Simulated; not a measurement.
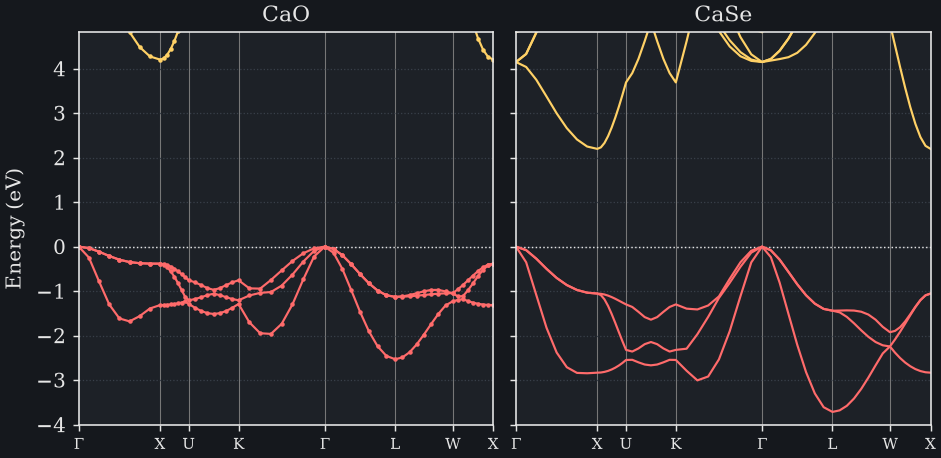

Band structures of two compounds with space group Fm-3m and 2 atoms in the cell that differ in one element, each in its own cell. Zero is the valence-band top, or the Fermi level for a metal. Method: DFT with r2SCAN, PAW plane waves, no spin polarisation.

> What does putting Se in place of O do to the gap?

Gaps along the path: CaO 4.20 eV (indirect), at 14.3 Å³ per atom; CaSe 2.20 eV (indirect), at 23.2 Å³ per atom. Going from O to the heavier Se narrows the gap by 2.01 eV.

CaSe: the structure was built from a prototype or by substitution, so it need not be a known phase.

Cost: of two timed runs behind this (inputs of 2 atoms), the shorter took 9.6 s of wall time and the longer 15 s, on one thread (processor not recorded). The program was a development build.
